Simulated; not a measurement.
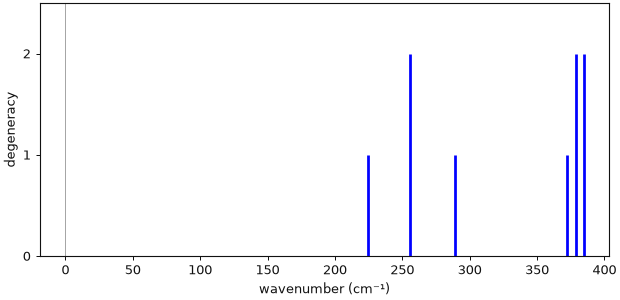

The figure shows the zone-centre optical phonon frequencies (the three acoustic modes are left out) for TiAl₃, space group I4/mmm (No. 139).

Starting cell:
```
Ti Al
1.0
    -1.87177    1.87177    4.17225
     1.87177   -1.87177    4.17225
     1.87177    1.87177   -4.17225
Ti Al
1 3
Cartesian
  0.0000 0.0000 0.0000
  0.0000 0.0000 4.1723
  0.0000 1.8718 2.0861
  1.8718 0.0000 2.0861
```

Calculation: harmonic phonon frequencies at the zone centre with atoms at rest in the given cell, without the long-range term of polar modes, the three translations left out, imaginary frequencies are negative; plane waves with PAW datasets, Γ-centred k mesh. Level: PBE, no spin polarisation.

wave cutoff 420 eV; k mesh 16×16×16; occupations Fermi–Dirac; smearing width 0.15 eV; pressure 11 GPa; phonon method linear response.

Q: What do the frequencies say about stability?

A: No frequency is imaginary, so the structure is stable to these displacements (zone-boundary modes weren't tested here).

Q: Where does the highest mode lie?

A: The highest mode lies at 384.5 cm⁻¹.

Q: List the optical modes with their degeneracies.

A: 224.5, 255.4 (×2), 288.8, 372.2, 379.1 (×2), 384.5 (×2) cm⁻¹.

Keep in mind: metal sensitive to the k mesh.

Cost: the PBE phonon run behind this took 4.4 min of wall time on one thread of Intel Xeon Platinum 8488C (Sapphire Rapids), with a peak memory of 2.1 GiB. The command was `dft run input.yaml --threads 1 --pin off --max-ram 3072MiB --backend cpu --events-out ev --progress --plain --runs-dir out`. The host was shared, so the time is rough. The program was a development build.
